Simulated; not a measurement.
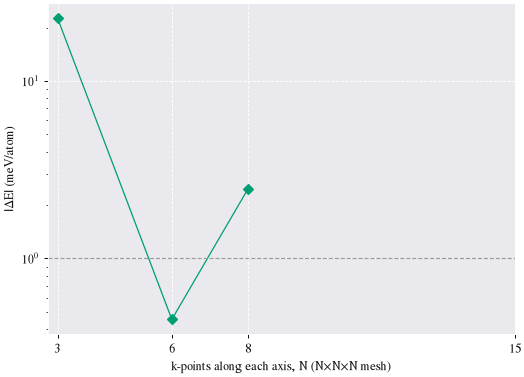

Scan of the k-point mesh.
The run: LuH$_{2}$ (Fm-3m, 3 atoms in the cell), by the program, DFT, PBE, PAW with the program's default frozen-core files, scalar-relativistic; cutoff 420 eV, Fermi–Dirac smearing of 0.05 eV.
ΔE is the free energy less its value at the densest setting, 15×15×15.
Dashed lines or grey bands mark the tolerance: 1 meV/atom.

What is enough for the free energy to 1 meV/atom?

Answer. The free energy at the last setting but one, 8×8×8, is still more than 1 meV/atom from the densest setting's value, so the scan doesn't show it converged. The closer agreement at 6×6×6 is by chance. It is off by 23 meV/atom at 3×3×3, 0.45 meV/atom at 6×6×6 and 2.5 meV/atom at 8×8×8 (always above it).

Run times: 4 timed runs behind this (inputs of 3 atoms) needed 1.9 to 5.8 s of wall time each, on one thread of Arm Neoverse V2. The hosts were shared with other jobs. The program was a development build.
